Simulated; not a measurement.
System: SrSnO₃, space group I4/mcm (No. 140).

Structure:
```
CELL_PARAMETERS angstrom
-2.86709 2.86709 4.16800
2.86709 -2.86709 4.16800
2.86709 2.86709 -4.16800
ATOMIC_POSITIONS crystal
Sr 0.75000 0.25000 0.50000
Sr 0.25000 0.75000 0.50000
Sn 0.00000 0.00000 0.00000
Sn 0.50000 0.50000 0.00000
O 0.30690 0.80690 0.11381
O 0.80690 0.69310 0.50000
O 0.19310 0.30690 0.50000
O 0.69310 0.19310 0.88619
O 0.25000 0.25000 0.00000
O 0.75000 0.75000 0.00000
```

One of the inputs:
```
crystal:
  lattice:
    - [-2.837868215, 2.837868215, 4.125876145]
    - [2.837868215, -2.837868215, 4.125876145]
    - [2.837868215, 2.837868215, -4.125876145]
  atoms:
    - { symbol: Sr, position: [0.75, 0.25, 0.5] }
    - { symbol: Sr, position: [0.25, 0.75, 0.5] }
    - { symbol: Sn, position: [0.0, 0.0, 0.0] }
    - { symbol: Sn, position: [0.5, 0.5, 0.0] }
    - { symbol: O, position: [0.30316144, 0.80316144, 0.10632289] }
    - { symbol: O, position: [0.80316144, 0.69683856, 0.5] }
    - { symbol: O, position: [0.19683856, 0.30316144, 0.5] }
    - { symbol: O, position: [0.69683856, 0.19683856, 0.89367711] }
    - { symbol: O, position: [0.25, 0.25, 0.0] }
    - { symbol: O, position: [0.75, 0.75, 0.0] }
basis:
  ecutwfc: 420
kpoints:
  mp_grid: { grid: [8, 8, 8] }
hamiltonian:
  xc: pbe
scf:
  occupations: { method: gaussian, width: 0.02 }
output:
  forces: true
  stress: true
  eigenvalues: true
relax:
  adjacent_minimum: "off"
  f_tol: 0.005
  max_steps: 80
  cell: { stress_tol: 0.05 }
```

Command:
```bash
dft run input.yaml --threads 2 --pin off --max-ram 5120MiB --backend cpu --events-out ev --progress --plain --runs-dir out
```

Method: third-order Birch-Murnaghan fit to density functional energies at scaled volumes of the given relaxed cell, shape and atoms relaxed at each volume (as far as symmetry leaves them free); energies count from the fitted minimum; plane waves with PAW datasets, Γ-centred k mesh. Level: PBE, no spin polarisation.

```csv
setting,value
wave cutoff,420 eV
k mesh,8×8×8
occupations,Gaussian
smearing width,0.02 eV
```

Predict the energy above the minimum, pressure and gap on the k mesh against volume. The volume takes the values 12.060, 12.471, 12.882, 13.294, 13.705, 14.116, 14.527, 15.075 Å³/atom.

A third-order Birch–Murnaghan fit gives V0 = 13.71 Å³/atom, B0 = 137 GPa and B′ = 4.6. The energy above the minimum is 107.4 meV/atom at volume 12.060 Å³/atom and 48.7 meV/atom at 15.075 Å³/atom; the lowest computed point is at volume 13.705 Å³/atom (0.0 meV/atom). The pressure falls from 23.53 GPa at volume 12.060 Å³/atom to −10.40 GPa at 15.075 Å³/atom, and changes sign near 13.71 Å³/atom. The gap on the k mesh stays open and runs from 2.974 eV at volume 12.060 Å³/atom to 0.780 eV at 15.075 Å³/atom.

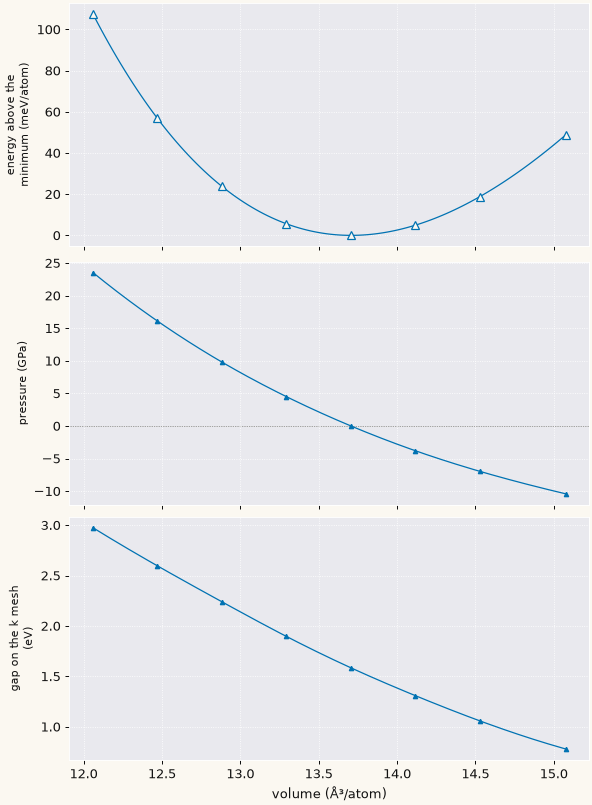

Wall time of the runs with 10 atoms in the input, where recorded: PBE fixed-volume relaxation (7 runs), 54 to 68 s each; PBE cell relaxation, 2 min. They ran on 2 threads of Arm Neoverse V1. This isn't a like-for-like benchmark. The hosts were shared, and the program was a development build.
